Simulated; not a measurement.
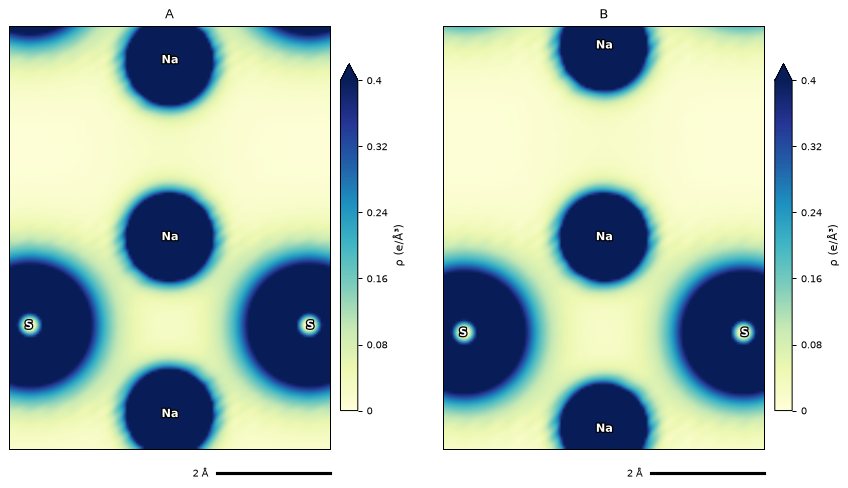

Na₂S. The valence electron density of two cells that differ in size and shape, on the (11̄0) plane of each (indices in the axes of the calculation cell), at one length scale and on one colour scale: B has 28.1 Å³ an atom and A 25.9.

Space group I4/mmm.

These are results of DFT PBE, scalar-relativistic, plane waves, PAW, not measurements.

The larger cell:

```
Na S
1.0
     0.00000    3.52404    3.39352
     3.52404    0.00000    3.39352
     3.52404    3.52404    0.00000
Na S
2 1
Direct
  0.25000 0.25000 0.25000
  0.75000 0.75000 0.75000
  0.00000 0.00000 0.00000
```

The smaller cell: a = 4.715 Å, b = 4.715 Å, c = 4.984 Å, α = 58.10°, β = 58.10°, γ = 63.81°.

What does the compression do to the bonding and the properties?

Answer. From the larger cell to the smaller, the shortest Na–S contact goes from 3.01 to 2.94 Å, and the density at its midpoint from 0.12 to 0.14 e/Å³; the pressure goes from −3.4 to −2.2 GPa; the Kohn–Sham gap goes from 1.9 eV to 2.0 eV.

Of two timed runs behind this (PBE single point; inputs of 3 atoms), the shorter took 2.4 s of wall time and the longer 2.5 s, on one thread of Arm Neoverse V2. The hosts were shared, and the program was a development build.
